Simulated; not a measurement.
# Run report: PbI2, phonon calculation

PbI2 (3 atoms in the cell), computed with DFT, r2SCAN, PAW with the program's default frozen-core files, scalar-relativistic; harmonic phonons by finite displacements, no spin polarisation.

The structure derives from an entry of the Crystallography Open Database. It belongs to a series of runs on one base structure; here: zone-centre phonons by PAW under 4 GPa.

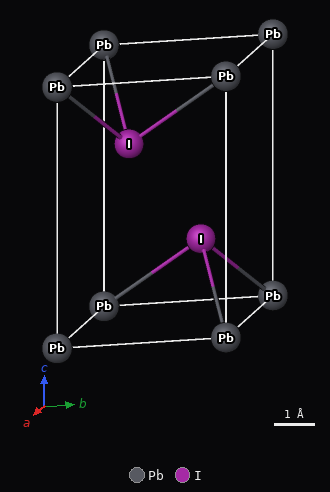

**Figure 1.** The structure as given in the input (ball-and-stick view of the cell of the calculation, seen slightly off an axis).

Summary

```tsv
quantity	value
outcome	converged
space group (tolerance 0.01 Å)	P-3m1 (164)
electrons treated	48
free energy	−26978.9765 eV
Fermi energy	6.934 eV
gap on the k-point mesh	2.38 eV
largest force (length of the vector)	0.002 eV/Å
hardware	1 thread of Intel Xeon (Granite Rapids), 64 GiB of memory available, shared host
wall time	45 s
peak memory	0.91 GiB
```

Notes

Spin–orbit coupling is left out, which matters for Pb.

The input
```yaml
crystal:
  lattice:
    - [4.36116543221, 0.0, 0.0]
    - [-2.18058271611, 3.7768800544, 0.0]
    - [0.0, 0.0, 6.75134705695]
  atoms:
    - { symbol: Pb, position: [0.0, 0.0, 0.0] }
    - { symbol: I, position: [0.333333333333, 0.666666666667, 0.284909185482] }
    - { symbol: I, position: [0.666666666667, 0.333333333333, 0.715090814518] }
kpoints:
  mp_grid: { grid: [6, 6, 4] }
scf:
  occupations: { method: fixed }
hamiltonian:
  xc: r2scan
  pseudopotentials: { kind: paw }
phonons:
  supercell: [1, 1, 1]
```

Command:
```bash
dft run input.yaml --threads 1 --pin off --max-ram 3072MiB --backend cpu --events-out ev --progress --plain --runs-dir out
```

The program's output
```
Engine: dft, x86_64-unknown-linux-gnu
Pseudopotentials: kind: paw
Pseudopotential: Pb, paw, valence charge 14, recommended cutoff 500 eV (meta_gga), Pb.paw
Pseudopotential: I, paw, valence charge 17, recommended cutoff 500 eV (meta_gga), I.paw
Functional definition: r2SCAN
  parameter k0 = 0.174
  parameter k1 = 0.065
  parameter a1 = 4.9479
  exchange = r2scan_x(k0 = k0, k1 = k1, a1 = a1)
  correlation = r2scan_c
Crystal: 3 atoms, lattice volume = 111.205 Å³
Basis set: ecut = 500 eV, 2815 PW (Γ), exchange–correlation on 160×160×250 points (125 copies of the dense FFT grid, shifted against one another)
Bands: 29, of which v1, the nominal top of the filled ones, is band 24 counted from 1 (23 counted from 0)
Symmetry: 12 space group operations
k-points: 24 of 144
Non-local potential: Pb, projectors of the file, l = 0: 2, l = 1: 2, l = 2: 2, l = 3: 2
Non-local potential: I, projectors of the file, l = 0: 2, l = 1: 2, l = 2: 2, l = 3: 2
PAW form: soft (Blöchl's): semilocal exchange-correlation on the pseudo side does not see the compensation charge
PAW frozen core: Pb, regenerated for the run's functional (the file was generated under x = pbe(κ = 0.804, μ = 0.2195149727645171), c = pbe(β = 0.06672455060314922))
PAW frozen core: I, regenerated for the run's functional (the file was generated under x = pbe(κ = 0.804, μ = 0.2195149727645171), c = pbe(β = 0.06672455060314922))
PAW one-centre angular grid: Pb, 590 points (default); XC on 160 Gauss nodes
PAW one-centre angular grid: I, 590 points (default); XC on 160 Gauss nodes
Initial density: superposition of atomic densities (neutral atoms: chi_scale 0, normalization atom), corrected by the library's trained network
Initial wavefunctions: pseudopotential atomic-orbital guess
Functional: x = r2scan, c = r2scan; τ floored in thin density (d = 2e-4 eV/Å³)
SCF iter   1: F=—  HF=-26978.969851 eV  |F-HF|=—  |Δ(HF+E_count)|=         —  Δρ=4.01e-3  dr2=1.71e-2  dr2_τ=2.26e-3  ethr=1.77e-3  ⟨swp⟩=5.0  Hψ=2706  notcnv=0  defer=63
preconditioner: auto → Resta (q_TF=auto, 2.372 Å⁻¹)  ε∞=2.7  [insulator: Δε(μ)=2.358 eV  Ē_g=14.293 eV  n_scr=22 (ndim 8)  ℏωp=18.6 eV  f_vac=0.055  ε∞_Penn≈2.7]
SCF iter   2: F=—  HF=-26978.976463 eV  |F-HF|=—  |Δ(HF+E_count)|=   6.61e-3  Δρ=1.73e-3  dr2=3.39e-3  dr2_τ=9.19e-5  ethr=3.56e-5  ⟨swp⟩=2.9  Hψ=1311  notcnv=0  defer=70
SCF iter   3: F=—  HF=-26978.976382 eV  |F-HF|=—  |Δ(HF+E_count)|=   8.10e-5  Δρ=3.94e-4  dr2=1.58e-4  dr2_τ=1.51e-5  ethr=7.06e-6  ⟨swp⟩=2.4  Hψ=1311  notcnv=0  defer=69
SCF iter   4: F=—  HF=-26978.976455 eV  |F-HF|=—  |Δ(HF+E_count)|=   7.30e-5  Δρ=1.58e-4  dr2=2.26e-5  dr2_τ=7.26e-7  ethr=3.29e-7  ⟨swp⟩=3.0  Hψ=1342  notcnv=0  defer=69
SCF iter   5: F=—  HF=-26978.976468 eV  |F-HF|=—  |Δ(HF+E_count)|=   1.29e-5  Δρ=4.68e-5  dr2=2.55e-6  dr2_τ=8.24e-8  ethr=4.71e-8  ⟨swp⟩=3.0  Hψ=1248  notcnv=0  defer=56
SCF iter   6: F=—  HF=-26978.976469 eV  |F-HF|=—  |Δ(HF+E_count)|=   1.13e-6  Δρ=1.09e-5  dr2=1.14e-7  dr2_τ=6.66e-9  ethr=5.31e-9  ⟨swp⟩=2.8  Hψ=1205  notcnv=0  defer=45
SCF iter   7: F=—  HF=-26978.976469 eV  |F-HF|=—  |Δ(HF+E_count)|=   8.37e-8  Δρ=2.71e-6  dr2=7.40e-9  dr2_τ=3.35e-10  ethr=2.38e-10  ⟨swp⟩=2.0  Hψ=1248  notcnv=0  defer=45
SCF iter   8: F=—  HF=-26978.976469 eV  |F-HF|=—  |Δ(HF+E_count)|=   1.05e-8  Δρ=8.03e-7  dr2=5.71e-10  dr2_τ=2.31e-11  ethr=1.54e-11  ⟨swp⟩=2.0  Hψ=1248  notcnv=0  defer=46
SCF iter   9: F=-26978.976469 eV  HF=-26978.976469 eV  |F-HF|=3.27e-11  |Δ(HF+E_count)|=  4.37e-11  Δρ=1.42e-7  dr2=3.03e-11  dr2_τ=4.16e-13  ethr=1.00e-12  ⟨swp⟩=14.9  Hψ=4582  notcnv=0
SCF 1 converged in 9 iterations: F = -26978.976469 eV  dr2 = 3.03e-11
  greatest PAW one-centre occupation: 0.999 electrons in one spin orbital (limit 2), on the I atom at site 2 (counted from 0), in its partial waves of l = 2
Initial density: handed on by an earlier stage of this run
Initial wavefunctions: those handed on with the density
iter 1 solved again at ethr=1.00e-12 eV; its pass at ethr=3.10e-3 eV (dr2=3.04e-11 eV) is discarded
SCF iter   1: F=—  HF=-26978.976469 eV  |F-HF|=—  |Δ(HF+E_count)|=         —  Δρ=1.42e-7  dr2=3.03e-11  dr2_τ=4.15e-13  ethr=1.00e-12  ⟨swp⟩=2.5  Hψ=2780  notcnv=0
preconditioner: auto → Resta (q_TF=auto, 2.372 Å⁻¹)  ε∞=2.7  [insulator: Δε(μ)=2.385 eV  Ē_g=14.264 eV  n_scr=22 (ndim 8)  ℏωp=18.6 eV  f_vac=0.056  ε∞_Penn≈2.7]
SCF iter   2: F=-26978.976469 eV  HF=-26978.976469 eV  |F-HF|=1.09e-11  |Δ(HF+E_count)|=  2.18e-11  Δρ=8.29e-8  dr2=1.14e-11  dr2_τ=1.47e-13  ethr=1.00e-12  ⟨swp⟩=4.1  Hψ=2184  notcnv=0
SCF 2 converged in 2 iterations: F = -26978.976469 eV  dr2 = 1.14e-11
Symmetry: 2 space group operations
k-points: 47 of 144 (time reversal used)
iter 1 solved again at ethr=1.87e-8 eV; its pass at ethr=3.10e-3 eV (dr2=8.98e-6 eV) is discarded
SCF iter   1: F=—  HF=-26978.976457 eV  |F-HF|=—  |Δ(HF+E_count)|=         —  Δρ=3.75e-5  dr2=5.62e-6  dr2_τ=3.63e-8  ethr=1.87e-8  ⟨swp⟩=4.0  Hψ=6238  notcnv=0  defer=127
preconditioner: auto → Resta (q_TF=auto, 2.372 Å⁻¹)  ε∞=2.7  [insulator: Δε(μ)=2.385 eV  Ē_g=14.265 eV  n_scr=22 (ndim 8)  ℏωp=18.6 eV  f_vac=0.056  ε∞_Penn≈2.7]
SCF iter   2: F=—  HF=-26978.976457 eV  |F-HF|=—  |Δ(HF+E_count)|=   1.33e-7  Δρ=1.83e-5  dr2=8.12e-7  dr2_τ=1.40e-8  ethr=1.17e-8  ⟨swp⟩=2.1  Hψ=1526  notcnv=0  defer=68
SCF iter   3: F=—  HF=-26978.976457 eV  |F-HF|=—  |Δ(HF+E_count)|=   6.08e-7  Δρ=7.31e-6  dr2=6.91e-8  dr2_τ=1.82e-9  ethr=1.69e-9  ⟨swp⟩=2.7  Hψ=2043  notcnv=0  defer=64
SCF iter   4: F=—  HF=-26978.976457 eV  |F-HF|=—  |Δ(HF+E_count)|=   3.41e-8  Δρ=1.82e-6  dr2=5.24e-9  dr2_τ=2.23e-10  ethr=1.44e-10  ⟨swp⟩=2.0  Hψ=1905  notcnv=0  defer=64
SCF iter   5: F=—  HF=-26978.976457 eV  |F-HF|=—  |Δ(HF+E_count)|=   1.56e-9  Δρ=3.98e-7  dr2=1.80e-10  dr2_τ=1.56e-11  ethr=1.09e-11  ⟨swp⟩=2.7  Hψ=2514  notcnv=0  defer=64
SCF iter   6: F=—  HF=-26978.976457 eV  |F-HF|=—  |Δ(HF+E_count)|=  1.96e-10  Δρ=1.12e-7  dr2=1.09e-11  dr2_τ=6.92e-13  ethr=1.00e-12  ⟨swp⟩=2.4  Hψ=1675  notcnv=0  defer=64
SCF iter   7: F=-26978.976457 eV  HF=-26978.976457 eV  |F-HF|=7.28e-12  |Δ(HF+E_count)|=  7.28e-12  Δρ=2.33e-8  dr2=5.02e-13  dr2_τ=3.44e-14  ethr=1.00e-12  ⟨swp⟩=6.7  Hψ=5960  notcnv=0
SCF 3 converged in 7 iterations: F = -26978.976457 eV  dr2 = 5.02e-13
  greatest PAW one-centre occupation: 0.999 electrons in one spin orbital (limit 2), on the I atom at site 1 (counted from 0), in its partial waves of l = 2
iter 1 solved again at ethr=2.16e-8 eV; its pass at ethr=3.10e-3 eV (dr2=1.04e-5 eV) is discarded
SCF iter   1: F=—  HF=-26978.976456 eV  |F-HF|=—  |Δ(HF+E_count)|=         —  Δρ=2.26e-5  dr2=1.61e-6  dr2_τ=2.02e-8  ethr=2.16e-8  ⟨swp⟩=3.4  Hψ=6134  notcnv=0  defer=129
preconditioner: auto → Resta (q_TF=auto, 2.372 Å⁻¹)  ε∞=2.7  [insulator: Δε(μ)=2.384 eV  Ē_g=14.264 eV  n_scr=22 (ndim 8)  ℏωp=18.6 eV  f_vac=0.056  ε∞_Penn≈2.7]
SCF iter   2: F=—  HF=-26978.976457 eV  |F-HF|=—  |Δ(HF+E_count)|=   4.49e-7  Δρ=1.16e-5  dr2=2.61e-7  dr2_τ=5.46e-9  ethr=3.36e-9  ⟨swp⟩=2.5  Hψ=1799  notcnv=0  defer=66
SCF iter   3: F=—  HF=-26978.976457 eV  |F-HF|=—  |Δ(HF+E_count)|=   4.58e-8  Δρ=4.10e-6  dr2=2.26e-8  dr2_τ=5.75e-10  ethr=5.44e-10  ⟨swp⟩=2.7  Hψ=1944  notcnv=0  defer=66
SCF iter   4: F=—  HF=-26978.976457 eV  |F-HF|=—  |Δ(HF+E_count)|=   1.35e-8  Δρ=1.14e-6  dr2=2.23e-9  dr2_τ=7.40e-11  ethr=4.71e-11  ⟨swp⟩=2.0  Hψ=1931  notcnv=0  defer=66
SCF iter   5: F=—  HF=-26978.976457 eV  |F-HF|=—  |Δ(HF+E_count)|=  7.46e-10  Δρ=3.22e-7  dr2=1.28e-10  dr2_τ=5.39e-12  ethr=4.65e-12  ⟨swp⟩=2.0  Hψ=2303  notcnv=0  defer=66
SCF iter   6: F=—  HF=-26978.976457 eV  |F-HF|=—  |Δ(HF+E_count)|=  6.55e-11  Δρ=9.93e-8  dr2=1.41e-11  dr2_τ=4.97e-13  ethr=1.00e-12  ⟨swp⟩=2.9  Hψ=2304  notcnv=0  defer=66
SCF iter   7: F=-26978.976457 eV  HF=-26978.976457 eV  |F-HF|=3.64e-12  |Δ(HF+E_count)|=  7.28e-12  Δρ=2.38e-8  dr2=8.02e-13  dr2_τ=4.03e-14  ethr=1.00e-12  ⟨swp⟩=7.0  Hψ=5958  notcnv=0
SCF 4 converged in 7 iterations: F = -26978.976457 eV  dr2 = 8.02e-13
iter 1 solved again at ethr=1.00e-12 eV; its pass at ethr=3.10e-3 eV (dr2=3.98e-10 eV) is discarded
SCF iter   1: F=—  HF=-26978.976461 eV  |F-HF|=—  |Δ(HF+E_count)|=         —  Δρ=7.69e-7  dr2=2.81e-10  dr2_τ=5.95e-9  ethr=1.00e-12  ⟨swp⟩=4.0  Hψ=6956  notcnv=0  defer=56
SCF iter   2: F=—  HF=-26978.976461 eV  |F-HF|=—  |Δ(HF+E_count)|=  5.24e-10  Δρ=3.82e-7  dr2=7.49e-11  dr2_τ=2.74e-12  ethr=1.00e-12  ⟨swp⟩=2.0  Hψ=1767  notcnv=0  defer=56
SCF iter   3: F=—  HF=-26978.976461 eV  |F-HF|=—  |Δ(HF+E_count)|=  5.46e-11  Δρ=8.48e-8  dr2=1.15e-11  dr2_τ=2.09e-13  ethr=1.00e-12  ⟨swp⟩=1.0  Hψ=1316  notcnv=0  defer=56
SCF iter   4: F=-26978.976461 eV  HF=-26978.976461 eV  |F-HF|=3.64e-12  |Δ(HF+E_count)|=  3.64e-12  Δρ=2.58e-8  dr2=9.45e-13  dr2_τ=2.60e-14  ethr=1.00e-12  ⟨swp⟩=6.6  Hψ=5803  notcnv=0
SCF 5 converged in 4 iterations: F = -26978.976461 eV  dr2 = 9.45e-13
SCF converged after 2 iterations
Free energy (F): -26978.976469 eV
Harris-Foulkes:  -26978.976469 eV  (|F-HF|=1.09e-11)
Internal energy: -26978.976469 eV  (E = F + TS)
E sigma→0 (E₀):  -26978.976469 eV
Fermi energy:    6.933596 eV
--- Per-component energies (eV) ---
  E_band       = -843.018733
  E_kinetic    = 665.840212
  E_local      = -5043.739384  (includes V_loc(G=0)·N_el)
  E_nonlocal   = 169.016360
  E_hartree    = 2478.526324
  E_xc         = -451.871606
  E_vxc        = -426.309917  (∫ρ·V_xc dr)
  E_paw        = -20107.177325  (= ΣΔE_a)
  E_vpaw       = -1191.603495  (= ΣTr[D̂ρ^β])
  E_aug_tail   = -0.000049  (compensation charges beyond the density's cutoff)
  E_vtau       = 26.724793  (kinetic-family band-sum trace: ∫τ·v_τ [+ j·A + Jᵃ·Aᵃ] dr)
  E_ewald      = -4690.682610
  E_core_change = 1.111608  (= ΣΔE_core)
  E_smearing   = -0.000000  (= −TS)
  E_closure    = -0.000000  (closes the sum)
  Σ components = -26978.976469   (vs F -26978.976469, Δ=0.00e0)
--- Forces (eV/Å), atoms counted from 1 ---
  atom   1  Pb     0.00000000     0.00000000     0.00000000
  atom   2  I     -0.00000000     0.00000000    -0.00161098
  atom   3  I      0.00000000    -0.00000000     0.00161098
  max |Σ_I F_I| component: 4.34e-19 eV/Å
--- Band table (eV; the first three rows and the last of 24) ---
  k-point 0: bands = ["-38.5508", "-38.5508", "-38.5491", "-38.5491", "-38.5476", "-38.5476", "-38.5324", "-38.5324", "-38.5323", "-38.5323", "-10.3055", "-10.3055", "-10.2772", "-10.2701", "-10.2701", "-6.6449", "-5.5914", "-0.9209", "5.2857", "5.3882", "5.3882", "5.4495", "5.4495", "5.5636", "9.6453", "10.3612", "10.3612", "14.0786", "14.0851"]
  k-point 1: bands = ["-38.5508", "-38.5507", "-38.5491", "-38.5491", "-38.5476", "-38.5476", "-38.5324", "-38.5324", "-38.5322", "-38.5322", "-10.3055", "-10.3055", "-10.2771", "-10.2701", "-10.2701", "-6.5268", "-5.7840", "-0.6847", "4.3096", "5.2325", "5.2325", "5.6401", "5.6401", "6.4692", "9.4953", "10.2074", "10.2074", "13.2296", "14.5513"]
  k-point 2: bands = ["-38.5509", "-38.5507", "-38.5490", "-38.5490", "-38.5476", "-38.5476", "-38.5324", "-38.5324", "-38.5322", "-38.5322", "-10.3055", "-10.3055", "-10.2770", "-10.2701", "-10.2701", "-6.2751", "-6.1053", "-0.4288", "3.7768", "5.1647", "5.1647", "5.7442", "5.7442", "6.9336", "9.3184", "10.0629", "10.0629", "12.8679", "14.2679"]
  k-point 23: bands = ["-38.5507", "-38.5507", "-38.5493", "-38.5483", "-38.5483", "-38.5476", "-38.5322", "-38.5320", "-38.5320", "-38.5319", "-10.3308", "-10.3308", "-10.2713", "-10.2713", "-10.2561", "-5.4934", "-5.4934", "-1.2890", "2.8788", "2.8788", "3.1705", "5.6036", "5.6036", "6.4309", "9.8125", "9.8125", "10.8424", "14.0255", "14.9449"]
--- Phonons: 3 displaced members + reference (amplitude 0.0025 Å, Σ member SCF iterations 18) ---
  symmetry images taken by strict's conditions (phonons.symmetry_images: auto; settled by no image being taken that strict refuses)
  ASR residual: 2.131e-4 → 0.000e0 eV/Å²; symmetrization residual: 6.820e-5 eV/Å²
  largest component of a force at the reference: 1.6e-3 eV/Å
  ASR residual per site (eV/Å²): 2.13e-4 1.71e-4 1.71e-4
  Γ frequencies (cm⁻¹): 0.00 0.00 0.00 72.90 72.90 88.62 88.62 116.93 126.80
  density of states and harmonic sums: on the 16×16×9 q-mesh, interpolated from the force constants of a 1×1×1 supercell (no non-analytic term)
  largest difference from the sums on the solved wave vectors: F 7.29e-1 eV, S 9.87e-4 and C_V 2.58e-4 eV/K
  zero-point energy: 0.041853 eV/cell   skipped modes (ω ≤ 0): 3   left out of the sums: 1.45e-4 of the cell's modes: C_V's classical limit lies that fraction below 3 k_B per atom; for a crystal, a wire or a layer, F and S can be off by more, and a phonons.interpolated_qmesh denser along its periods is the remedy for the sampling
```

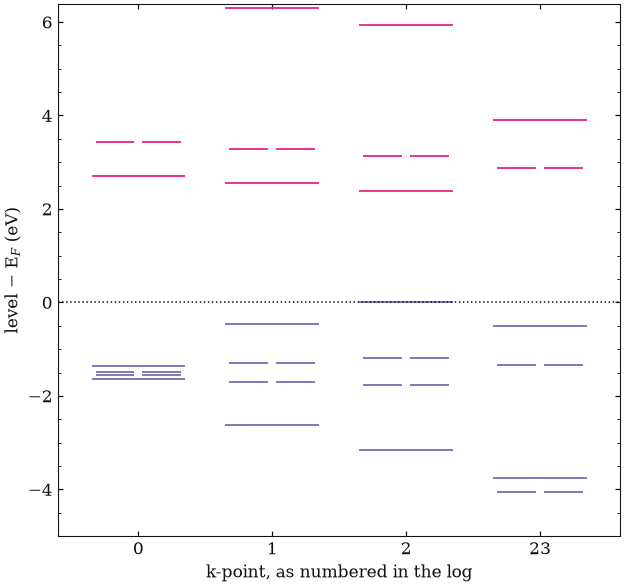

**Figure 2.** Kohn–Sham levels near the Fermi level (dotted) at the few k-points that the log prints; levels within 0.02 eV of each other stand side by side. Among these points the highest filled and lowest empty levels are 2.38 eV apart, which is the gap on the mesh.
